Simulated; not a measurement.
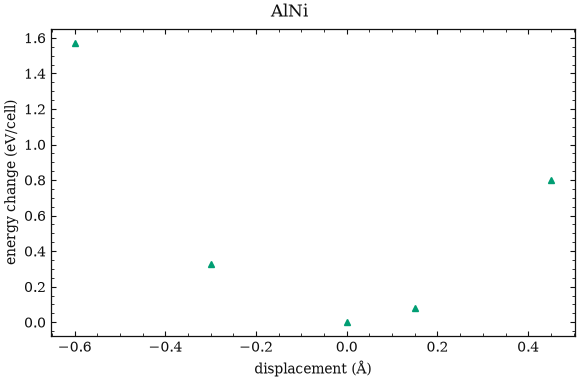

The figure shows the energy change against displacement for AlNi, space group Pm-3m (No. 221).

The given structure:
```xyz
8
Lattice="-2.8931 2.8931 2.8931 2.8931 -2.8931 2.8931 2.8931 2.8931 -2.8931" Properties=species:S:1:pos:R:3 pbc="T T T"
Al    0.0000    0.0000    2.8931
Al    0.0000    0.0000    0.0000
Al    2.8931    0.0000    0.0000
Al    0.0000    2.8931    0.0000
Ni    1.4465    1.4465    1.4465
Ni    1.4465    1.4465   -1.4465
Ni    1.4465   -1.4465    1.4465
Ni   -1.4465    1.4465    1.4465
```

How it was computed, with an electronic-structure code: one atom of a crystal moved along a line, all else fixed, by plane-wave density functional theory with PAW datasets, free energies less that of the undisturbed cell; scalar-relativistic. Level: PBE, no spin polarisation.

wave cutoff 420 eV; k mesh 14×14×14; occupations Gaussian; smearing width 0.15 eV; k shift (0, 0, 0) (mesh steps); start relaxed; moved atom 5; direction (0.7071, 0.7071, 0) (Cartesian unit vector).

Does the undistorted structure sit at the bottom of the curve?

Answer. Yes: the energy rises on both sides of the starting structure, which is therefore a minimum along this path.

Note: no spin polarisation, a magnetic state may lie lower.

Cost: 5 of the runs behind this (PBE single point; inputs of 8 atoms) took 10 to 59 s of wall time each (median 55 s), on one thread of AMD EPYC 9R45 (Zen 5). Launch command: `dft run input.yaml --threads 1 --pin off --max-ram 2560MiB --backend cpu --events-out ev --progress --plain --runs-dir out`. The hosts were shared, so the times are rough. The program was a development build.
